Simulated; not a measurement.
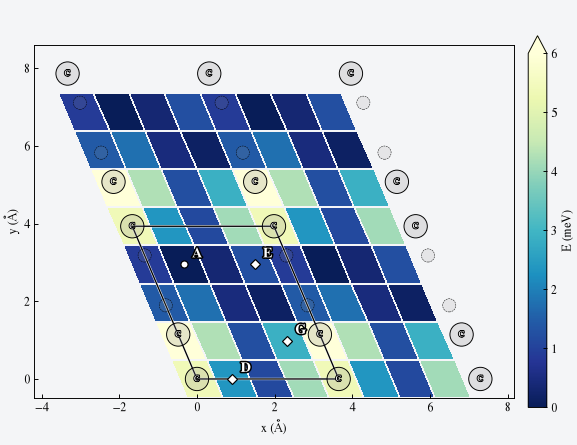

CO on a C(110) slab cut from the R-3m phase, its upper half relaxed before the scan (10 atoms of substrate and one adsorbate in a 1 × 1 cell). 
- CO (O end down) is moved over the surface cell at a fixed height above a rigid substrate; the origin of the map has the adsorbate above C9; the height is held at 3.60 Å.
- Places are given modulo a cell vector. The map is drawn in real space over the plane of the surface.
- The scan uses a 4 × 4 grid.
- Energies are in meV, from the lowest grid point.
- With one adsorbate in each 1 × 1 cell, its nearest image is 3.6 Å away, so neighbouring adsorbates interact. At a fixed height the lowest place need not be the adsorption site.
- Level of theory: DFT PBE+D3(BJ), scalar-relativistic, plane waves, PAW. Settings: cutoff 420 eV, k-mesh 8×7×1, gaussian smearing 0.05 eV, no spin polarisation.

In the figure: one coloured cell a grid point, labelled circles for the atoms of the top layer and small ones for the second layer, the outline of one cell of the 2 × 2 shown, one colour for all values above the top of the scale, lettered points.

**Is G the lowest point of the computed grid?**

No. G lies 2.88 meV above the lowest grid point, which is at (1/4, 3/4) of the cell vectors.

**Rank the lettered points by energy, lowest first.**

A (0.00 meV), E (1.23 meV), D (2.35 meV), G (2.88 meV).

PAW datasets: the set soft_1.

Timing: the run behind this (12 atoms in its input) took 14 min on one thread of Arm Neoverse V1. Command: `dft run input.yaml --threads 1 --pin off --max-ram 3072MiB --backend cpu --events-out ev --progress --plain --runs-dir out`. The host was shared with other jobs. The program was a development build.
